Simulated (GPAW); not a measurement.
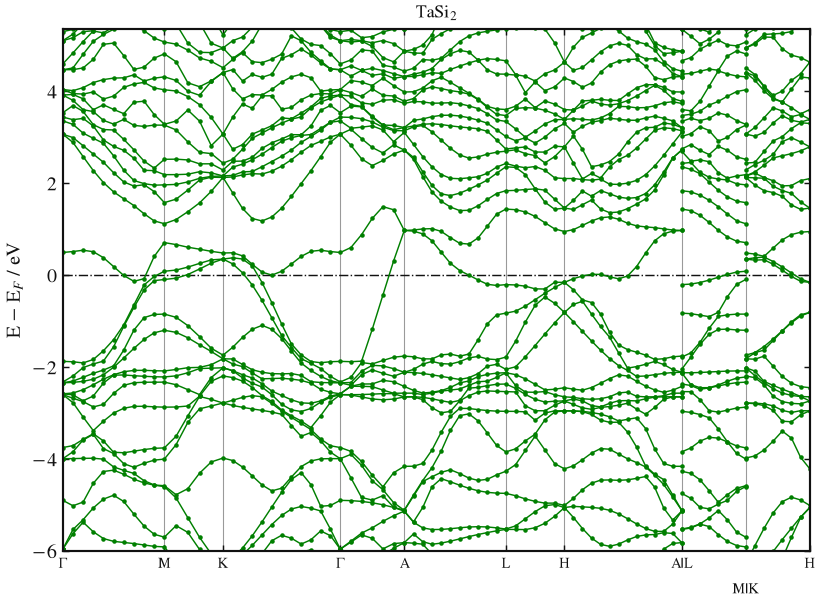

Band structure. Energies are counted from the Fermi level.

What lattice type does the k path imply?

A hexagonal (primitive) lattice: the path Γ–M–K–Γ–A–L–H–A|L–M|K–H runs through the special points of its Brillouin zone.

System: TaSi$_{2}$, space group P6_222, 9 atoms in the cell.

```cif
data_structure
_symmetry_space_group_name_H-M 'P 1'
_symmetry_Int_Tables_number 1
_cell_length_a 4.7800
_cell_length_b 4.7800
_cell_length_c 6.5640
_cell_angle_alpha 90.000
_cell_angle_beta 90.000
_cell_angle_gamma 120.000
_cell_volume 129.88
loop_
_atom_site_label
_atom_site_type_symbol
_atom_site_fract_x
_atom_site_fract_y
_atom_site_fract_z
_atom_site_occupancy
Ta1 Ta 0.00000 0.50000 0.16667 1
Ta2 Ta 0.50000 0.50000 0.83333 1
Ta3 Ta 0.50000 0.00000 0.50000 1
Si1 Si 0.33330 0.16665 0.16667 1
Si2 Si 0.16665 0.83335 0.83333 1
Si3 Si 0.83335 0.66670 0.50000 1
Si4 Si 0.66670 0.83335 0.16667 1
Si5 Si 0.83335 0.16665 0.83333 1
Si6 Si 0.16665 0.33330 0.50000 1
```

Computed with GPAW: PBE, GPAW PAW data sets (gpaw-data 1.2.1), no spin polarisation, no spin-orbit coupling, 4×4×3 k mesh, 600 eV cutoff, Fermi-Dirac smearing of 0.05 eV.

Is there a gap at the Fermi level?

A metal: bands cross the Fermi level along this path.

Which levels at M lie nearest to the Fermi level?

At M the nearest levels lie 0.10 eV below and 0.08 eV above the Fermi level.

The k mesh is coarse (spacing up to 0.38 Å⁻¹), so the values aren't converged. The cell's inner coordinates are idealised or old. Spin-orbit coupling is left out, which matters for Ta. The cell is at 4 GPa in this functional. Bands are joined in order of energy, so crossings between the computed points show as kinks or gaps.

The PBE band structure behind this (9 atoms in its input) needed 7.5 min on one thread of Arm Neoverse V1. The host was shared with other jobs.
